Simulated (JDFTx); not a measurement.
**Energy of Co along an even scaling of the cell**

System: Co (P6₃/mmc, 2 atoms in the cell).
Method: Kohn-Sham DFT of a periodic cell, PBEsol, PseudoDojo-SR-PBEsol-0.4.1-standard, spin-polarised (JDFTx 1.7.0 (patched build)).

The 7 runs differ only in the geometry, by an even scaling of the cell at fixed fractional positions. The structure derives from a Materials Project entry.

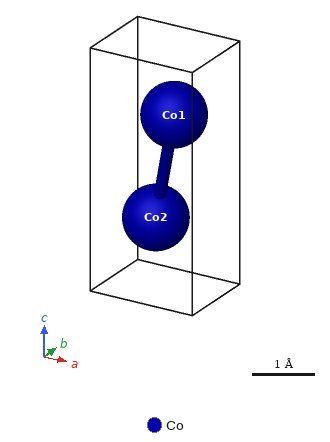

Figure 1. The structure of run 4 (ball-and-stick view of the cell of the calculation, seen slightly off an axis; atoms are numbered from 1 in the order of the input). An atom can appear more than once, as a periodic image.

### Input of run 4
```
lattice \
    4.6714027971    -2.3357013986     0.0000000000 \
    0.0000000000     4.0455534936     0.0000000000 \
    0.0000000000     0.0000000000     7.5988610189
coords-type Lattice
ion Co     0.6666666667     0.3333333333     0.7500000000 1
ion Co     0.3333333333     0.6666666667     0.2500000000 1

ion-species pseudo/Co.upf
elec-cutoff 48 384
elec-ex-corr gga-PBEsol
kpoint-folding 12 12 7
elec-smearing Fermi 0.0018374661
elec-n-bands 26
spintype z-spin
initial-magnetic-moments Co 2 2
elec-initial-magnetization 4 no
electronic-SCF nIterations 100 energyDiffThreshold 1e-09
electronic-minimize nIterations 30 energyDiffThreshold 1e-7
forces-output-coords Cartesian

dump-name run.$VAR
dump End Ecomponents EigStats BandEigs Kpoints Forces Stress
```

Command:
```bash
jdftx -c 1 -i Co.in -o Co.out
```

Lattice vectors (Å) and fractional positions of run 4:
```
   2.472000    0.000000    0.000000
  -1.236000    2.140815    0.000000
   0.000000    0.000000    4.021144
Co  0.666667  0.333333  0.750000
Co  0.333333  0.666667  0.250000
```

Run 3 differs from it as follows:
```diff
-    4.6714027971    -2.3357013986     0.0000000000 \
-    0.0000000000     4.0455534936     0.0000000000 \
-    0.0000000000     0.0000000000     7.5988610189
+    4.6400501558    -2.3200250780     0.0000000000 \
+    0.0000000000     4.0184013098     0.0000000000 \
+    0.0000000000     0.0000000000     7.5478604150
```

### Results, with one run withheld

| run | volume per atom (Å³) | free energy per atom, from the lowest run given (meV) | pressure (GPa) |
| --- | --- | --- | --- |
| 1 | 10.002 | 8.35 | 9.02 |
| 2 | 10.215 | 0.00 | 3.50 |
| 3 | 10.427 | ? | ? |
| 4 | 10.640 | 3.23 | −5.78 |
| 5 | 10.853 | 13.46 | −9.72 |
| 6 | 11.066 | 28.68 | −13.28 |
| 7 | 11.279 | 48.39 | −16.48 |

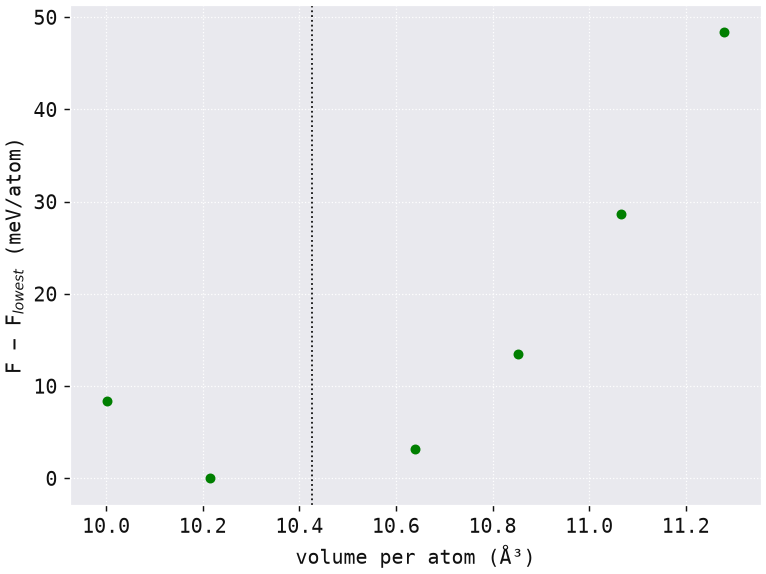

Figure 2. Free energy per atom of the runs given; the dotted line marks run 3.

Estimate the energy of run 3 from the others.

A cubic polynomial in V^(−2/3) (the Birch–Murnaghan form), fitted to the 6 runs given, misses them by at most 0.01 meV per atom. With x = V^(−2/3) − 0.20646 Å⁻², it reads F = 3.9474 − 2935.4 x + 3.8066e+05 x² + 2.2668e+05 x³ (meV per atom). At run 3 it gives −1.46 meV per atom, and the run itself gives −1.47. The slope of the fit gives a pressure −dF/dV of −1.29 GPa there, and the run prints −1.38 GPa. The two needn't agree exactly: the fit is approximate, and the printed stress carries an error of its own. The fit has its minimum at 10.369 Å³ per atom, where V d²F/dV² gives 233 GPa. Cell shape and fractional positions are held, so this is the stiffness under even scaling; the relaxed bulk modulus wasn't computed.

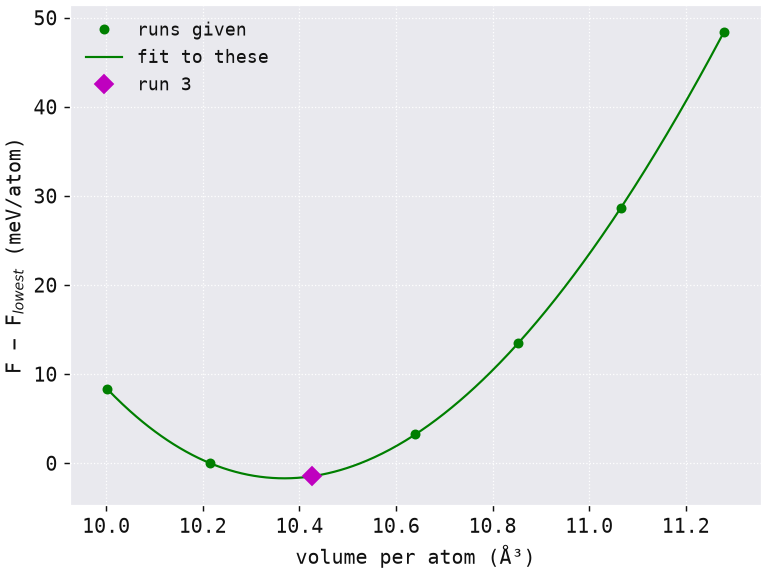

Figure 3. The fit and the withheld run.

### Some lines of the output (run 3)
```
[...]
unit cell volume = 140.734
     Etot =     -284.8411886946246909
        F =     -284.8417684802813028
	HOMO-LUMO gap: +0.001567
	Optical gap  : +0.002095 at state 88 ( [ +0.000000 +0.250000 +0.000000 ] spin -1 )
```

Time and hardware: 7 timed runs behind this (PBEsol equation of state; inputs of 2 atoms) took 4.5 to 4.8 min of wall time each (median 4.7 min), on one thread of AMD EPYC 7R43 (Zen 3). The hosts were shared, so the times are rough.
